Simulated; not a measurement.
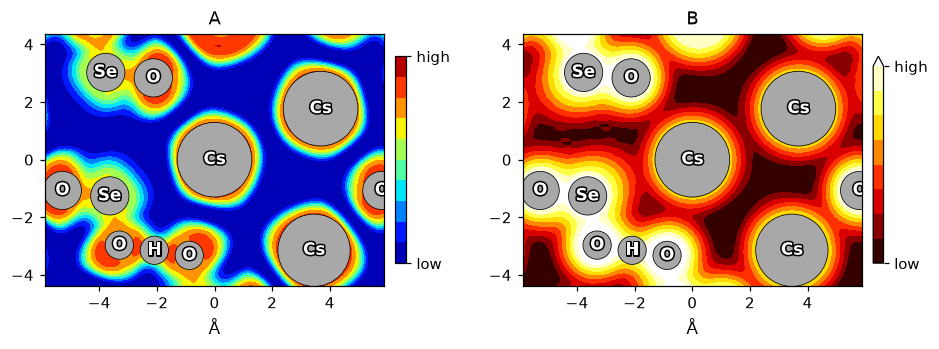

Cs3HSe2O8: 2 fields on the (010) plane of the conventional cell, with unlabelled colour scales. Grey discs cover the atomic cores.

Space group C2/m; a cell that goes back to a database of computed crystals (as listed there, or changed since), not necessarily the ambient phase.

These are results of an electronic-structure code, DFT, PBE, plane-wave PAW, default files, scalar-relativistic, not measurements.

Match the panels to the quantities (electron localisation function and valence pseudo-density).

Answer. Panel A: electron localisation function. Panel B: valence pseudo-density. From the grid: O–H (1.23 Å): ρ at the midpoint is about 2.2 e/Å³; the ELF peaks at about 0.85 between the atoms. Se–O (1.66 Å): ρ is about 1.6 e/Å³ halfway; the ELF peaks at about 0.70 between the atoms.

Time and hardware: the run behind this (14 atoms in its input) took 31 s of wall time on one thread of Arm Neoverse V2. The host was shared, and the program was a development build.
